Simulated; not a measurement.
**Geometry relaxation of W₄C₄F (part 3 of 3)**

W₄C₄F (slab, 9 atoms in the cell); DFT PBEsol, scalar-relativistic, plane waves, PAW, no spin polarisation; cutoff 420 eV, 11×8×1 k-mesh, Gaussian smearing of 0.1 eV. The structure derives from an entry of the Crystallography Open Database. The input holds or restrains some coordinates. It belongs to a series of runs on one base structure; here: F put at a hollow W-C site.

Geometry of the input (Å; fractional positions):
```
2.8984  0.0000  0.0000
-1.4492  3.7810  0.0000
0.0000  0.0000  24.9444
W  0.7204  0.4407  0.3408
C  0.0071  0.0142  0.3533
W  0.4407  0.8815  0.4160
C  0.7275  0.4549  0.4286
W  0.1607  0.3219  0.4918
C  0.4451  0.8910  0.5033
W  0.8761  0.7529  0.5656
C  0.1807  0.3618  0.5769
F  0.5284  1.0574  0.6129
```

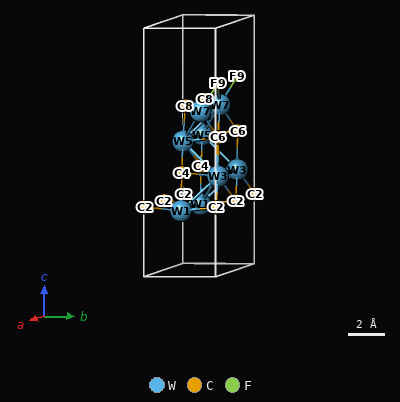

Figure 1. The geometry at step 5 of the log (ball-and-stick view of the 2 × 1 repeat of the cell, with the vacuum cut short, seen slightly off an axis; atoms are numbered from 1 in the order of the input).

### Log, continued
```
SCF iter   1: F=—  HF=-42810.239893 eV  |F-HF|=—  |Δ(HF+E_count)|=         —  Δρ=1.36e-5  dr2=8.95e-7  ethr=1.13e-9  p=-0.135 e·Å  D=-8.91e-2 V/Å  ΔV_dip=2.22 eV  dr2_dipole=6.51e-8  V_vac-E_F(+/−)=6.47/4.25 eV  ⟨swp⟩=1.0  Hψ=5490  notcnv=0
efield: sawtooth ramp at fractional position 0.9569 (handed on by an earlier solve), width 0.0400; the density the first Hamiltonian is built on has a dipole p = -0.135 e·Å; the dipole correction subtracts the counter field D = -8.91e-2 V/Å, which shifts the + side's vacuum level by +2.22 eV against the − side's; the planar-averaged density in the ramp window peaks in size at 1.1e-6 e/Å³
preconditioner: auto → LDOS  [metal: Δε(μ)=0.021 eV  Ē_g=8.572 eV  σ=0.100 eV  W_gap=0.12  n_scr=38 (ndim 8)  ℏωp=15.4 eV  f_vac=0.602  D(μ)=4.09/eV (n_scr^D=12)  β→1.0]
SCF iter   2: F=—  HF=-42810.239893 eV  |F-HF|=—  |Δ(HF+E_count)|=   8.10e-7  Δρ=1.33e-5  dr2=8.13e-7  ethr=1.13e-9  p=-0.135 e·Å  D=-8.91e-2 V/Å  ΔV_dip=2.22 eV  dr2_dipole=5.95e-11  V_vac-E_F(+/−)=6.47/4.25 eV  ⟨swp⟩=2.3  Hψ=3650  notcnv=0
SCF iter   3: F=-42810.239893 eV  HF=-42810.239893 eV  |F-HF|=3.61e-8  |Δ(HF+E_count)|=   9.77e-8  Δρ=1.41e-6  dr2=1.01e-8  ethr=1.27e-10  p=-0.135 e·Å  D=-8.91e-2 V/Å  ΔV_dip=2.22 eV  dr2_dipole=1.39e-9  V_vac-E_F(+/−)=6.47/4.25 eV  ⟨swp⟩=12.8  Hψ=21292  notcnv=0
SCF 10 converged in 3 iterations: F = -42810.239893 eV  dr2 = 1.01e-8
relax step  10: F+E_penalty+E_count = -42810.23989260 eV  Δ(F+E_penalty+E_count) = -5.911e-7 eV  max|allowed force component| = 4.120e-3 eV/Å  Δτ_max = 0.0000 Å  (3 SCF iters, accepted)
WARN: The output density's exchange-correlation potential varies sharply where the density is thin. Do not read a vacuum level from v_tot or v_xc, or from such a field of the output density. On a cell that repeats whose density bears no net charge and no dipole along the vacuum's axis use v_es (v_loc + v_h of the components); under efield.dipole_correction with no amplitude use v_es + v_field, which holds any external_charges[].barrier, or the levels of the report's work_function block, which leave it out; under a non-zero efield.amplitude the vacuum is tilted and has no level; on a cell that repeats and bears such a dipole with no correction it is tilted too, and efield.dipole_correction with no amplitude gives each side of its ramp a level where efield: is served; in a cell that repeats whose density bears a net charge (total_charge, or a fill off its count) it is curved and has none; of a slab under crystal.periodic whose density bears no net charge use v_es, which has a level on each side, short of where the two are joined; of another it falls or rises all the way out and has none; of a slab beside external_charges read slab_vacuum_level instead, which it has where they leave it neutral. The grid or the basis barely resolves most such structure, and the values can differ between equally converged runs; as a rule a tighter scf.convergence.dr2_threshold does not remove it. Where the density itself ripples (under the LDA too) a higher basis.ecutwfc lessens it. The files hold the spikes' plane waves up to the density's cutoff. Files: v_tot_of_output_density and the like, and their columns of v_z.tsv (output.write_potential); v_xc_of_output_density and the like, and their columns of v_comp_z.tsv (output.write_potential_components). Measured: with its Gaussian average of σ = 0.25 Å subtracted twice, the exchange-correlation potential is over 0.1 eV at 1 of the grid points where the equally averaged density (valence and model cores) is under 1e-3 e/Å³, and 0.112 eV at the most among them, at an averaged density of 3.6e-8 e/Å³. The input density's (outcome.potential() and, of a run that writes arrays, v_tot and v_xc) is over 0.1 eV, so measured, at 11 points of its own thin density, 0.130 eV at the most. See output.write_potential in the manual, Limitations
SCF converged after 3 iterations
Free energy (F): -42810.239893 eV
Harris-Foulkes:  -42810.239893 eV  (|F-HF|=3.61e-8)
Internal energy: -42810.219424 eV  (E = F + TS)
E sigma→0 (E₀):  -42810.229658 eV
Entropy (-TS):   -0.020468 eV (-2.274 meV/atom)
Fermi energy:    2.856164 eV
Dipole field:    D = -0.089092 V/Å  (p = -0.134591 e·Å, saw-weighted, corrected)
Work function:   Φ+ = 6.4681 eV   Φ− = 4.2458 eV
Levels:          The Fermi level and band energies are counted from a zero that moves with the ramp; work functions are not
--- Per-component energies (eV) ---
  E_band       = -1562.895504
  E_kinetic    = 2357.090927
  E_local      = -99052.379930  (includes V_loc(G=0)·N_el)
  E_nonlocal   = 189.702026
  E_hartree    = 48416.008168
  E_xc         = -1328.267666
  E_vxc        = -1290.478241  (∫ρ·V_xc dr)
  E_paw        = -34316.215111  (= ΣΔE_a)
  E_vpaw       = -598.005366  (= ΣTr[D̂ρ^β])
  E_aug_tail   = 0.001823  (compensation charges beyond the density's cutoff)
  E_efield     = 0.005995  (sawtooth field / dipole correction)
  E_vefield    = -0.835396  (∫n·V_field dr)
  E_ewald      = 40922.820331
  E_core_change = 1.014013  (= ΣΔE_core)
  E_smearing   = -0.020468  (= −TS)
  E_closure    = -0.000000  (closes the sum)
  Σ components = -42810.239893   (vs F -42810.239893, Δ=0.00e0)
--- Forces (eV/Å), atoms counted from 1 ---
  atom   1  W     -0.00321378    -0.29414860     1.71353989
  atom   2  C     -0.00150903     0.14644367    -0.35719847
  atom   3  W      0.00329518    -0.09255836    -0.34208825
  atom   4  C      0.00120230     0.23884642    -1.01658960
  atom   5  W     -0.00026244     0.00390661    -0.00192921
  atom   6  C      0.00056063    -0.00255827    -0.00000597
  atom   7  W      0.00014216     0.00028246     0.00055580
  atom   8  C     -0.00009423    -0.00075270     0.00412031
  atom   9  F     -0.00012075     0.00054514    -0.00044986
  max |Σ_I F_I| component: 4.54e-5 eV/Å
--- Band table (eV; the first three rows and the last of 45) ---
  k-point 0: bands = ["-71.6401", "-71.3510", "-71.0114", "-70.9250", "-36.0062", "-35.8733", "-35.7627", "-35.7385", "-35.6640", "-35.4530", "-35.4062", "-35.1825", "-35.1705", "-35.0811", "-35.0340", "-34.9732", "-20.9842", "-11.1651", "-9.6065", "-8.3473", "-7.9665", "-4.2635", "-3.3342", "-2.8936", "-2.6250", "-2.3046", "-1.5113", "-1.3585", "-1.1057", "-0.9513", "-0.6928", "-0.5287", "-0.1151", "0.1068", "0.3402", "0.8158", "1.1685", "1.7755", "2.5175", "3.6685", "4.2652", "4.2732", "4.6047", "5.0892", "5.6090", "6.1288", "6.2526", "6.6866", "6.9279"]
  k-point 1: bands = ["-71.6399", "-71.3507", "-71.0105", "-70.9262", "-36.0089", "-35.8812", "-35.7636", "-35.7446", "-35.6874", "-35.4410", "-35.4179", "-35.1745", "-35.1671", "-35.0730", "-35.0398", "-34.9645", "-20.9812", "-10.9801", "-9.4583", "-8.2631", "-7.8571", "-4.3611", "-3.5061", "-2.9010", "-2.8893", "-2.4368", "-1.8065", "-1.2382", "-0.9619", "-0.8715", "-0.4709", "-0.4298", "-0.0066", "0.2623", "0.3626", "0.9521", "1.0760", "2.0584", "2.3308", "3.5071", "4.0204", "4.0514", "4.4656", "5.1543", "5.5123", "6.0071", "6.4176", "6.6108", "7.0414"]
  k-point 2: bands = ["-71.6396", "-71.3499", "-71.0082", "-70.9291", "-36.0167", "-35.8948", "-35.7864", "-35.7657", "-35.7064", "-35.4600", "-35.4059", "-35.1839", "-35.1364", "-35.0531", "-35.0492", "-34.9481", "-20.9740", "-10.4569", "-9.0519", "-8.1250", "-7.5983", "-4.5451", "-3.8504", "-3.4621", "-2.8800", "-2.6383", "-2.2109", "-1.2933", "-0.9267", "-0.5566", "-0.1723", "-0.0140", "0.2916", "0.4053", "0.6733", "0.8663", "1.3247", "1.8382", "2.2726", "2.9159", "3.5701", "3.5720", "4.7564", "4.8879", "5.3507", "6.0691", "6.3509", "6.5812", "7.0035"]
  k-point 44: bands = ["-71.6087", "-71.3214", "-70.9762", "-70.9020", "-36.3820", "-35.9103", "-35.8434", "-35.7377", "-35.6923", "-35.6463", "-35.5616", "-35.5095", "-35.3617", "-35.2046", "-35.1538", "-35.0812", "-20.8411", "-8.5147", "-8.2920", "-7.7685", "-7.2310", "-4.2748", "-3.9096", "-3.5732", "-3.4507", "-3.2979", "-2.9800", "-2.1255", "-1.7884", "-1.2428", "-0.7678", "-0.5638", "-0.1853", "0.1053", "0.9145", "1.6482", "1.8224", "2.1985", "2.6043", "2.9454", "4.2660", "4.8160", "5.6178", "6.0022", "6.5047", "6.8622", "7.0811", "7.4083", "7.6254"]
--- Relaxed structure (10 steps of the walk, 10 accepted, 0 SCFs on fresh bases) ---
  F+E_penalty+E_count = -42810.23989260 eV   max|allowed force component| = 4.120e-3 eV/Å
  atoms:
    - { symbol: W, position: [0.7203625337, 0.4407250673, 0.3407582189000001] }
    - { symbol: C, position: [0.0070896226, 0.0141792452, 0.35330059560000004] }
    - { symbol: W, position: [0.4407250673, 0.8814501347, 0.4160124793000001] }
    - { symbol: C, position: [0.7274521563, 0.4549043126, 0.42855485600000004] }
    - { symbol: W, position: [0.15965419721742088, 0.3194077594161236, 0.49115013177954897] }
    - { symbol: C, position: [0.4460348081680617, 0.8921135633713272, 0.503705592569724] }
    - { symbol: W, position: [0.879106379245977, 0.758377117544761, 0.5702725920544625] }
    - { symbol: C, position: [0.1789521545520497, 0.3576381916805025, 0.5726664331318025] }
    - { symbol: F, position: [0.4390195127357527, 0.8782008908763341, 0.6289244257853707] }
```

### Trajectory as extended XYZ (Å, eV, eV/Å), 10 frames, from step=1 to step=10
```
9
Lattice="2.8984 0.0000 0.0000 -1.4492 3.7810 0.0000 0.0000 0.0000 24.9444" Properties=species:S:1:pos:R:3:forces:R:3 step=1 energy=-42808.55970
W     1.4492    1.6664    8.5000    0.0112  -0.2397   1.9014
C     0.0000    0.0536    8.8129   -0.0180   0.2080  -0.4119
W     0.0000    3.3328   10.3772   -0.0023  -0.0855  -0.5384
C     1.4492    1.7200   10.6900   -0.0020   0.1221  -0.8616
W    -0.0008    1.2173   12.2682   -0.0001  -0.1885  -0.0643
C    -0.0012    3.3690   12.5552    0.0112  -0.0130  -0.4144
W     1.4482    2.8468   14.1096    0.0094   0.8936   1.1295
C    -0.0006    1.3679   14.3896   -0.0050   2.6449  -2.9174
F    -0.0008    3.9979   15.2896   -0.0044  -3.3408   2.1782
9
Lattice="2.8984 0.0000 0.0000 -1.4492 3.7810 0.0000 0.0000 0.0000 24.9444" Properties=species:S:1:pos:R:3:forces:R:3 step=2 energy=-42809.54223
W     1.4492    1.6664    8.5000    0.0060  -0.2560   1.8092
C     0.0000    0.0536    8.8129   -0.0114   0.2115  -0.4372
W     0.0000    3.3328   10.3772   -0.0019  -0.0569  -0.6860
C     1.4492    1.7200   10.6900   -0.0019   0.1516  -1.0279
W    -0.0005    1.2145   12.2402    0.0012   0.2816   0.1188
C    -0.0006    3.3706   12.5435    0.0079   0.1838  -0.2129
W     1.4486    2.9054   14.1384    0.0089   0.7955   0.8270
C    -0.0005    1.4381   14.3095   -0.0054   1.1014  -1.2099
F    -0.0009    3.8614   15.4286   -0.0034  -2.4133   0.8199
9
Lattice="2.8984 0.0000 0.0000 -1.4492 3.7810 0.0000 0.0000 0.0000 24.9444" Properties=species:S:1:pos:R:3:forces:R:3 step=3 energy=-42810.00997
W     1.4492    1.6664    8.5000    0.0034  -0.2481   1.7626
C     0.0000    0.0536    8.8129   -0.0093   0.1751  -0.4239
W     0.0000    3.3328   10.3772    0.0011   0.2458  -0.6908
C     1.4492    1.7200   10.6900    0.0002   0.2808  -1.0972
W    -0.0003    1.2437   12.2369    0.0024  -0.0515  -0.0733
C     0.0000    3.3987   12.5414    0.0007   0.3119  -0.0800
W     1.4490    2.9520   14.1708   -0.0082   0.3079  -0.1418
C    -0.0006    1.4880   14.2676    0.0032  -0.0489  -0.0976
F    -0.0011    3.6777   15.4942    0.0066  -0.9736   0.8426
9
Lattice="2.8984 0.0000 0.0000 -1.4492 3.7810 0.0000 0.0000 0.0000 24.9444" Properties=species:S:1:pos:R:3:forces:R:3 step=4 energy=-42810.18063
W     1.4492    1.6664    8.5000    0.0020  -0.2624   1.7361
C     0.0000    0.0536    8.8129   -0.0078   0.1619  -0.4007
W     0.0000    3.3328   10.3772    0.0036   0.2460  -0.6126
C     1.4492    1.7200   10.6900    0.0016   0.3244  -1.1115
W    -0.0002    1.2427   12.2398   -0.0005  -0.1395   0.0000
C     0.0001    3.4072   12.5457    0.0008   0.0783   0.0184
W     1.4489    2.9294   14.1909   -0.0070   0.2886   0.1677
C    -0.0005    1.4517   14.2718    0.0054  -0.2669  -0.0196
F    -0.0004    3.5153   15.6015    0.0021  -0.4330   0.2254
9
Lattice="2.8984 0.0000 0.0000 -1.4492 3.7810 0.0000 0.0000 0.0000 24.9444" Properties=species:S:1:pos:R:3:forces:R:3 step=5 energy=-42810.22892
W     1.4492    1.6664    8.5000   -0.0023  -0.2760   1.7377
C     0.0000    0.0536    8.8129   -0.0028   0.1270  -0.3399
W     0.0000    3.3328   10.3772    0.0051  -0.2014  -0.1369
C     1.4492    1.7200   10.6900    0.0021   0.1621  -0.8968
W    -0.0001    1.1964   12.2586    0.0003   0.0569   0.0496
C     0.0003    3.3526   12.5919   -0.0039   0.1928  -0.2426
W     1.4490    2.8587   14.2505   -0.0023   0.0431  -0.3798
C     0.0000    1.3470   14.2914    0.0035   0.0190   0.1220
F    -0.0002    3.3409   15.6995    0.0003  -0.1236   0.0870
9
Lattice="2.8984 0.0000 0.0000 -1.4492 3.7810 0.0000 0.0000 0.0000 24.9444" Properties=species:S:1:pos:R:3:forces:R:3 step=6 energy=-42810.23978
W     1.4492    1.6664    8.5000   -0.0032  -0.2948   1.7118
C     0.0000    0.0536    8.8129   -0.0014   0.1491  -0.3608
W     0.0000    3.3328   10.3772    0.0028  -0.0969  -0.3585
C     1.4492    1.7200   10.6900    0.0008   0.2353  -1.0248
W    -0.0002    1.2070   12.2498   -0.0004   0.0172   0.0110
C    -0.0002    3.3730   12.5630    0.0014  -0.0079   0.0183
W     1.4488    2.8668   14.2251    0.0005   0.0192  -0.0149
C     0.0003    1.3534   14.2823   -0.0002  -0.0291   0.0302
F    -0.0003    3.3184   15.6894   -0.0003   0.0078  -0.0125
9
Lattice="2.8984 0.0000 0.0000 -1.4492 3.7810 0.0000 0.0000 0.0000 24.9444" Properties=species:S:1:pos:R:3:forces:R:3 step=7 energy=-42810.23978
W     1.4492    1.6664    8.5000   -0.0033  -0.2947   1.7116
C     0.0000    0.0536    8.8129   -0.0014   0.1490  -0.3608
W     0.0000    3.3328   10.3772    0.0028  -0.0972  -0.3591
C     1.4492    1.7200   10.6900    0.0008   0.2358  -1.0255
W    -0.0002    1.2070   12.2498   -0.0004   0.0175   0.0122
C    -0.0002    3.3730   12.5630    0.0014  -0.0082   0.0190
W     1.4488    2.8668   14.2251    0.0005   0.0191  -0.0149
C     0.0003    1.3534   14.2823   -0.0002  -0.0290   0.0302
F    -0.0003    3.3184   15.6894   -0.0003   0.0077  -0.0127
9
Lattice="2.8984 0.0000 0.0000 -1.4492 3.7810 0.0000 0.0000 0.0000 24.9444" Properties=species:S:1:pos:R:3:forces:R:3 step=8 energy=-42810.23983
W     1.4492    1.6664    8.5000   -0.0033  -0.2943   1.7110
C     0.0000    0.0536    8.8129   -0.0015   0.1450  -0.3556
W     0.0000    3.3328   10.3772    0.0037  -0.0856  -0.3417
C     1.4492    1.7200   10.6900    0.0014   0.2406  -1.0171
W    -0.0001    1.2083   12.2512    0.0005  -0.0175   0.0282
C     0.0001    3.3727   12.5650   -0.0009   0.0095  -0.0075
W     1.4490    2.8679   14.2247    0.0001  -0.0212   0.0065
C     0.0004    1.3511   14.2866    0.0001   0.0230  -0.0329
F    -0.0002    3.3208   15.6871   -0.0001   0.0004   0.0093
9
Lattice="2.8984 0.0000 0.0000 -1.4492 3.7810 0.0000 0.0000 0.0000 24.9444" Properties=species:S:1:pos:R:3:forces:R:3 step=9 energy=-42810.23989
W     1.4492    1.6664    8.5000   -0.0032  -0.2941   1.7136
C     0.0000    0.0536    8.8129   -0.0015   0.1465  -0.3572
W     0.0000    3.3328   10.3772    0.0033  -0.0926  -0.3422
C     1.4492    1.7200   10.6900    0.0012   0.2390  -1.0169
W    -0.0001    1.2077   12.2514   -0.0003   0.0040  -0.0015
C    -0.0001    3.3731   12.5646    0.0006  -0.0025   0.0000
W     1.4490    2.8674   14.2251    0.0001   0.0000   0.0007
C     0.0004    1.3522   14.2848   -0.0001   0.0001   0.0034
F    -0.0002    3.3205   15.6881   -0.0001   0.0005  -0.0006
9
Lattice="2.8984 0.0000 0.0000 -1.4492 3.7810 0.0000 0.0000 0.0000 24.9444" Properties=species:S:1:pos:R:3:forces:R:3 step=10 energy=-42810.23989
W     1.4492    1.6664    8.5000   -0.0032  -0.2941   1.7135
C     0.0000    0.0536    8.8129   -0.0015   0.1464  -0.3572
W     0.0000    3.3328   10.3772    0.0033  -0.0926  -0.3421
C     1.4492    1.7200   10.6900    0.0012   0.2388  -1.0166
W    -0.0001    1.2077   12.2514   -0.0003   0.0039  -0.0019
C    -0.0001    3.3731   12.5646    0.0006  -0.0026   0.0000
W     1.4490    2.8674   14.2251    0.0001   0.0003   0.0006
C     0.0004    1.3522   14.2848   -0.0001  -0.0008   0.0041
F    -0.0002    3.3205   15.6881   -0.0001   0.0005  -0.0004
```

### Results in brief

- outcome: converged under the restraints of the input
- electrons treated: 79
- free energy: −42810.2399 eV
- work function, top face: 6.47 eV
- work function, bottom face: 4.25 eV
- Fermi energy: 2.856 eV
- gap on the k-point mesh: none (metallic)
- final volume: 273.36 Å³
- work function (upper face): 6.47 eV
- largest force (length of the vector) at the end, held atoms and coordinates included: 1.739 eV/Å
- hardware: 2 threads of Intel Xeon @ 2.50GHz (Skylake/Cascade Lake), 16 GiB of memory available, shared host
- wall time: 4.8 min (CPU time 9.5 min)
- peak memory: 0.94 GiB

### Remarks

The program warns: the exchange-correlation potential is rough where the density is thin. Spin–orbit coupling is left out, which matters for W. The cell holds an odd number of electrons but the run has no spin polarisation.
